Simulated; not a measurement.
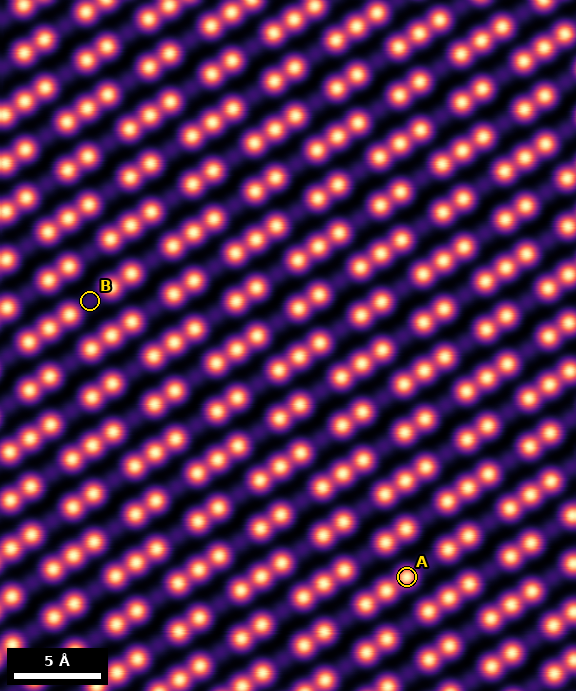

Dark-field STEM-like image of Mn₂Au₅ (C2/m, No. 12) along [110]. The image is simulated as a sum over atoms of Z^1.7, blurred by a 0.97 Å probe (no channelling). The probe carries 15 % of its weight in a tail 2.5 times as wide. The display is stretched by a gamma of 0.8; percentages refer to the linear signal. A slight drift was added. Structure: a calculation's starting geometry.

```
CELL_PARAMETERS angstrom
9.18800 0.00000 0.00000
0.00000 3.95400 0.00000
-0.85241 0.00000 6.42268
ATOMIC_POSITIONS crystal
Au 0.85715 0.50000 0.07150
Mn 0.92855 0.00000 0.78570
Au 0.00000 0.50000 0.50000
Au 0.64285 0.00000 0.92850
Au 0.71430 0.50000 0.64280
Mn 0.57145 0.50000 0.21430
Au 0.78570 0.00000 0.35720
Au 0.35715 0.00000 0.07150
Mn 0.42855 0.50000 0.78570
Au 0.50000 0.00000 0.50000
Au 0.14285 0.50000 0.92850
Au 0.21430 0.00000 0.64280
Mn 0.07145 0.00000 0.21430
Au 0.28570 0.50000 0.35720
```

### Which atoms make up the marked columns?

A: Au (1 Au per 5.00 Å along the beam; the brightest kind). B: Mn (1 Mn per 5.00 Å along the beam; about 15 % of the brightest peak). Brightness is counted from the darkest point of the image.

Run time: the calculation behind this (7 atoms in its input) took 23 s on 2 threads (processor not recorded). The program was a development build.
